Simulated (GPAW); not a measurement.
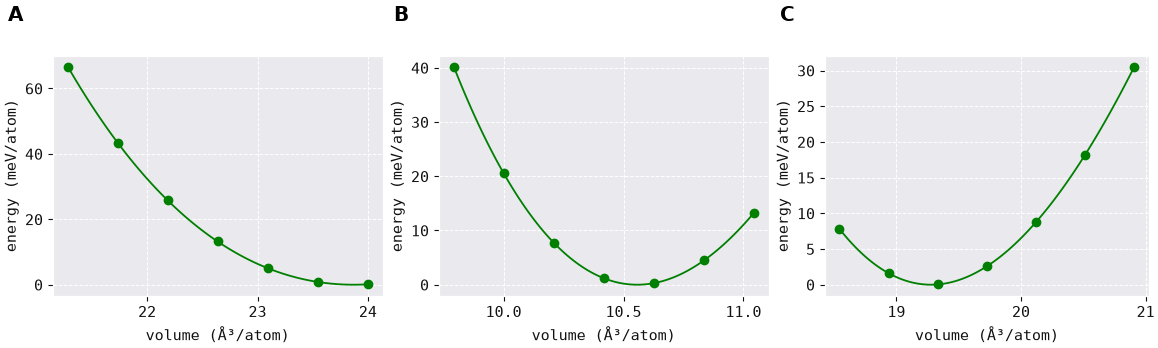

Each panel shows the energy against volume for one of these solids: AlN, F-43m (No. 216); Ge, Fd-3m (No. 227); ZnS, F-43m (No. 216).

Computed with GPAW 26.7.0: PAW DFT in plane waves, on a grid or in atomic orbitals, no spin polarisation; energies at scaled volumes of the given cell, shape and fractions fixed, counted from the fit's minimum, third-order Birch-Murnaghan fit. Level: revPBE with D3.

### Which panel belongs to which solid?

A is Ge (energy from 0.13 meV/atom to 66.70 meV/atom, V0 23.87 Å³/atom, B0 59.2 GPa); B is AlN (energy from 0.30 meV/atom to 40.18 meV/atom, V0 10.56 Å³/atom, B0 204 GPa); C is ZnS (energy from 0.04 meV/atom to 30.55 meV/atom, V0 19.28 Å³/atom, B0 82.9 GPa).

Timing: 3 timed runs behind this (revPBE+D3 equation of state) took 52 to 91 s of wall time each, on one thread of Intel Xeon Platinum 8375C (Ice Lake) or Intel Xeon Platinum 8488C (Sapphire Rapids). Shared hosts.
